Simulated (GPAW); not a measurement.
# SnS2 (P6_3mc) in GPAW: equation of state

How stiff is SnS2 in PBEsol, and what volume does it want? The cell is scaled to several volumes.

Program: GPAW 26.7.0. These are calculated values, not measurements. Logs are shortened: lines on timing, memory, paths and dates and some standing lists are left out, and cuts for length are marked. The log counts tension as positive stress, the text compression.

## 1. Starting point

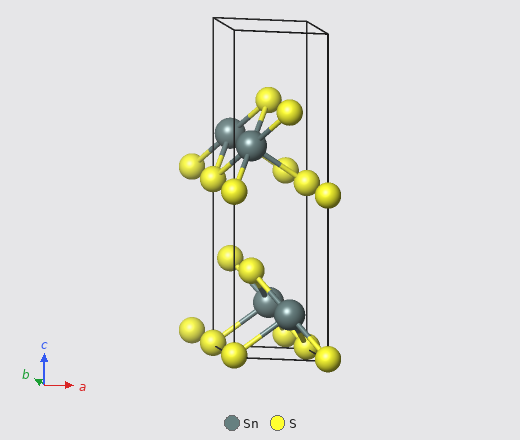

The structure, seen slightly off an axis (tin teal, sulfur yellow).

Measurements of this composition are mostly on another form, of space group No. 164.

## 2. Equation of state, PBEsol

run.py reads:

```python
from ase import Atoms
from ase.eos import EquationOfState
from ase.io import Trajectory
from ase.units import GPa
from ase.parallel import parprint
from gpaw import GPAW, PW, setup_paths

setup_paths.insert(0, '.')

atoms = Atoms(['Sn', 'Sn', 'S', 'S', 'S', 'S'],
              cell=[[3.6758468805, 0.0, 0.0],
                    [-1.8379234402, 3.1833767789, 0.0],
                    [0.0, 0.0, 12.33894862]],
              scaled_positions=[[0.6666666667, 0.3333333333, 0.12501007],
                                [0.3333333333, 0.6666666667, 0.62501007],
                                [0.0, 0.0, 0.50658781],
                                [0.0, 0.0, 0.00658781],
                                [0.3333333333, 0.6666666667, 0.24340412],
                                [0.6666666667, 0.3333333333, 0.74340412]],
              pbc=True)

traj = Trajectory('eos.traj', 'w')
volumes, energies = [], []
for x in [0.94, 0.96, 0.98, 1.0, 1.02, 1.04, 1.06]:
    a = atoms.copy()
    a.set_cell(atoms.cell * x**(1 / 3), scale_atoms=True)
    calc = GPAW(mode=PW(600),
                xc='PBEsol',
                kpts={'size': (8, 8, 3), 'gamma': True},
                occupations={'name': 'fermi-dirac', 'width': 0.05},
                nbands=43,
                convergence={'density': 1e-05, 'energy': 1e-05},
                maxiter=150,
                txt=f'eos-{x:.2f}.txt')
    a.calc = calc
    energies.append(a.get_potential_energy(force_consistent=True))
    volumes.append(a.get_volume())
    p = -a.get_stress()[:3].mean() / GPa
    calc.write(f'eos-{x:.2f}.gpw')
    traj.write(a)
    parprint(f'{x:.2f} {volumes[-1]:10.4f} A^3 {energies[-1]:14.6f} eV {p:9.3f} GPa', flush=True)

v0, e0, B = EquationOfState(volumes, energies, eos='birchmurnaghan').fit()
parprint(f'V0 = {v0:.4f} A^3, E0 = {e0:.6f} eV, B0 = {B / GPa:.2f} GPa')
```

Potentials or basis: PAW data sets generated in the run's folder for this functional, pw.

Started as:

```bash
$ gpaw-setup -f PBEsol S Sn
$ OMP_NUM_THREADS=1 mpirun -n 4 gpaw python run.py
```

What it wrote:

```text
__  _  _
 | _ |_)|_||  |
 |__||  | ||/\| - 26.7.0

Input parameters:
  mode=PW(ecut=600.0),
  convergence={'density': 1e-05, 'energy': 1e-05},
  kpts=MonkhorstPack(size=(8, 8, 3), gamma=True),
  maxiter=150,
  nbands=43,
  occupations=Occupations(name='fermi-dirac', width=0.05),
  xc=XC(name='PBEsol')

Diagonalizing LCAO Hamiltonian
Converting LCAO to pw mode

            S

         Sn

       S

         S

            Sn

       S

Atoms  # Å, Bohr magnetons
|   | symbol |         x |        y |        z |    initial magnetic moments |
|---|--------|-----------|----------|----------|-----------------------------|
| 0 |     Sn |  1.800404 | 1.039464 | 1.511005 | ( 0.0000,  0.0000,  0.0000) |
| 1 |     Sn | -0.000000 | 2.078928 | 7.554536 | ( 0.0000,  0.0000,  0.0000) |
| 2 |      S |  0.000000 | 0.000000 | 6.123159 | ( 0.0000,  0.0000,  0.0000) |
| 3 |      S |  0.000000 | 0.000000 | 0.079627 | ( 0.0000,  0.0000,  0.0000) |
| 4 |      S | -0.000000 | 2.078928 | 2.942041 | ( 0.0000,  0.0000,  0.0000) |
| 5 |      S |  1.800404 | 1.039464 | 8.985572 | ( 0.0000,  0.0000,  0.0000) |

Unit cell  # Å
| periodic |         x |        y |         z |   lengths |     angles |
|----------|-----------|----------|-----------|-----------|------------|
|      yes |  3.600809 | 0.000000 |  0.000000 |  3.600809 |  90.000000 |
|      yes | -1.800404 | 3.118392 |  0.000000 |  3.600809 |  90.000000 |
|      yes |  0.000000 | 0.000000 | 12.087063 | 12.087063 | 120.000000 |

Number of symmetries: 6
Symmetry operations  # r_c * U_cc + t_c -> r_c
|   | kind |            matrix            |
|---|------|------------------------------|
| 0 |  σ   |  1, 1, 0,  0,-1, 0,  0, 0, 1 |
| 1 |  E   |  1, 0, 0,  0, 1, 0,  0, 0, 1 |
| 2 |  C3  |  0, 1, 0, -1,-1, 0,  0, 0, 1 |
| 3 |  σ   |  0,-1, 0, -1, 0, 0,  0, 0, 1 |
| 4 |  σ   | -1, 0, 0,  1, 1, 0,  0, 0, 1 |
| 5 |  C3  | -1,-1, 0,  1, 0, 0,  0, 0, 1 |

BZ-sampling:
  Number of BZ points: 192
  Number of IBZ points: 25

  Monkhorst-Pack size: [8, 8, 3]
  Monkhorst-Pack shift: [0.0625, 0.0625, 0.0]

K-points  # in reciprocal-cell coordinates
|     |                                coordinates |     weight |
|-----|--------------------------------------------|------------|
|   0 | (  0.00000000,   0.00000000,   0.00000000) | 0.00520833 |
|   1 | (  0.00000000,   0.00000000,   0.33333333) | 0.01041667 |
|   2 | (  0.12500000,   0.00000000,  -0.33333333) | 0.03125000 |
|   3 | (  0.12500000,   0.00000000,   0.00000000) | 0.03125000 |
|   4 | (  0.12500000,   0.00000000,   0.33333333) | 0.03125000 |
|   5 | (  0.25000000,  -0.12500000,   0.00000000) | 0.03125000 |
|   6 | (  0.25000000,  -0.12500000,   0.33333333) | 0.06250000 |
|   7 | (  0.25000000,   0.00000000,  -0.33333333) | 0.03125000 |
|   8 | (  0.25000000,   0.00000000,   0.00000000) | 0.03125000 |
|   9 | (  0.25000000,   0.00000000,   0.33333333) | 0.03125000 |
| ... |                                            |            |
|  24 | (  0.50000000,   0.50000000,   0.33333333) | 0.03125000 |

Plane wave coefficients: 4556
Cutoff: 600.0 eV

Spin-components: 1 (collinear spins)
Bands:           43
Projectors:      32
Spin-degeneracy: 2
Datatype:        complex128

Parallelization:
  kpt:    4
  domain: 1
  band:   1

Density:
  Valence electrons: 52.0
  Components: 1
  Grid points: [21 21 70]
  Charge: 0.0  # |e|

Potential:
  Grid points: [21 21 70]

species:
  Sn:
    name:    Tin
    Z:       50.0
    valence: 14
    core:    36
    charge:  0.0  # [|e|]
    compensation charges:
      type: gauss
      rc: 0.38  # [Å]
      lmax: 2
    cutoffs:
      filter: 2.23  # [Å]
      core: 2.35  # [Å]
    projectors
    | kind |    occ | energy [eV] | rcut [Å] |
    |------|--------|-------------|----------|
    |   5s |  2.000 |     -10.584 |    1.201 |
    |   5p |  2.000 |      -3.711 |    1.270 |
    |   4d | 10.000 |     -25.798 |    1.185 |
    |    s |        |      16.628 |    1.201 |
    |    p |        |      23.501 |    1.270 |
    |    d |        |       1.413 |    1.185 |

    Using partial waves for Sn as LCAO basis

  S:
    name:    Sulfur
    Z:       16.0
    valence: 6
    core:    10
    charge:  0.0  # [|e|]
    compensation charges:
      type: gauss
      rc: 0.24  # [Å]
      lmax: 2
    cutoffs:
      filter: 1.77  # [Å]
      core: 1.66  # [Å]
    projectors
    | kind |    occ | energy [eV] | rcut [Å] |
    |------|--------|-------------|----------|
    |   3s |  2.000 |     -17.192 |    0.974 |
    |   3p |  4.000 |      -6.978 |    0.979 |
    |    s |        |      10.020 |    0.974 |
    |    p |        |      20.234 |    0.979 |
    |    d |        |       0.000 |    0.900 |

    Using partial waves for S as LCAO basis

Reference energy: -379232.604010  # eV

eigensolver:
  PPCG
  Converge bands: occupied
  niter=2

density mixing:
  MSR1-Mixer
  Pratt-step length: 0.05
  Maximum mixing coefficient: 0.75
  Old densities: 10
  SVD Regularization: 0.005
  Good broyden scale: 1.0
  Trust region scale: 1.0
  Backstep threshold: 4.0
  History deletion threshold: 6.0
  Fourier metric: weight=20.0, sigma=0.015

occupation numbers:
  Fermi-Dirac:
    width: 0.0500  # eV

poisson solver:
  ecut: 4800.0  # eV

xc functional:
  name: PBEsol with 2 nearest neighbor stencil

convergence criteria:
- Maximum integral of absolute [dens]ity change: 1e-05 electrons / valence electron
- Maximum [total energy] change in last 3 cyles: 1e-05 eV / valence electron
- Maximum integral of absolute [eigenst]ate change: 4e-08 eV^2 / valence electron
maximum number of iterations: 150

SCF iterations
|iter     | |      energy | eigst |  dens |
|---------|-|-------------|-------|-------|
|iter:   1| |  -29.382811 | +0.53 |       |
|iter:   2| |  -29.539866 | -1.17 | -1.15 |
|iter:   3| |  -29.088798 | -1.71 | -1.20 |
|iter:   4| |  -28.940775 | -2.36 | -1.47 |
|iter:   5| |  -28.848084 | -2.54 | -1.74 |
|iter:   6| |  -28.855985 | -3.52 | -2.47 |
|iter:   7| |  -28.844989 | -4.10 | -2.38 |
|iter:   8| |  -28.844816 | -4.77 | -2.95 |
|iter:   9| |  -28.844810c| -5.96 | -3.66 |
|iter:  10| |  -28.844810c| -6.97 | -4.04 |
|iter:  11| |  -28.844810c| -7.73c| -4.47 |
|iter:  12| |  -28.844810c| -8.51c| -5.29c|

Converged in 12 steps
Energy contributions relative to reference atoms: (reference = -379232.604010)

Energy contributions:
  Kinetic:          52.766826
  Coulomb:         -46.903606
  Zero:              0.137093
  External:          0.000000
  Xc:              -34.845122
  Entropy:          -0.000000
  Spinorbit:         0.000000
  ----------------------------
  Free energy:     -28.844810
  Extrapolated:    -28.844810

dipole moment: (-11.557474, -20.018131, -37.194525)  # |e|*Ang

Fermi level: 5.231
Eigenvalues  # (at kpt = [0.000, 0.000, 0.000])
| band index |      eig [eV] | occ [0-2] |
|------------|---------------|-----------|
|          0 |       -16.324 |     2.000 |
|        ... |               |           |
|         18 |         3.789 |     2.000 |
|         19 |         3.858 |     2.000 |
|         20 |         3.858 |     2.000 |
|         21 |         4.227 |     2.000 |
|         22 |         4.227 |     2.000 |
|         23 |         4.308 |     2.000 |
[... 8 lines left out ...]
|         32 |         9.902 |     0.000 |
|         33 |         9.902 |     0.000 |
|        ... |               |           |
|         42 |        16.162 |     0.000 |

Gap: 1.448 eV
Transition (v -> c):
  (s=0, k=5, n=25, [0.25, -0.12, 0.00]) -> (s=0, k=23, n=26, [0.50, 0.50, 0.00])
Direct/indirect transitions are different
Direct gap: 1.669 eV
Transition at: (s=0, k=23, n=25, [0.50, 0.50, 0.00])

Stress tensor  # eV/Ang^3
|         x |         y |         z |
|-----------|-----------|-----------|
| -0.026575 |  0.000000 |  0.000000 |
|  0.000000 | -0.026575 |  0.000000 |
|  0.000000 |  0.000000 | -0.028880 |

# Writing to eos-0.94.gpw (mode='')
```

It took 4.4 min on 4 MPI ranks of Arm Neoverse V1, shared host; peak memory 0.46 GiB.

What came out:

```
Equilibrium volume                        : 23.82 Å³/atom
Bulk modulus at fixed shape and positions : 76 GPa
Pressure derivative of the bulk modulus   : 4.7
```

Energy against volume, from the lowest point:
```
volume (Å³/atom)  energy (meV/atom)
          22.620              15.25
          23.102               4.87
          23.583               0.00
          24.064               0.04
          24.546               4.46
          25.027              12.79
          25.508              24.56
```

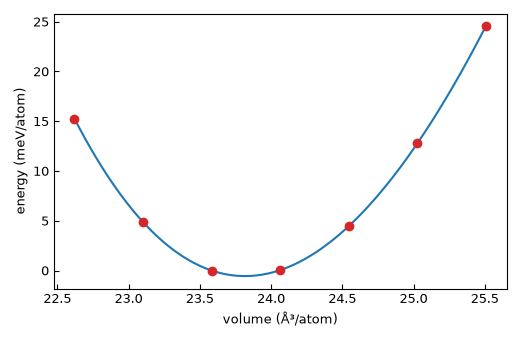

E(V) and its fit.

Caveat: the cell was scaled at fixed shape and fractional positions, which overstates the stiffness of a crystal with free parameters, most of all of layers and chains; this functional lacks dispersion, which binds the layers, so pressure and spacing across them come out too large.
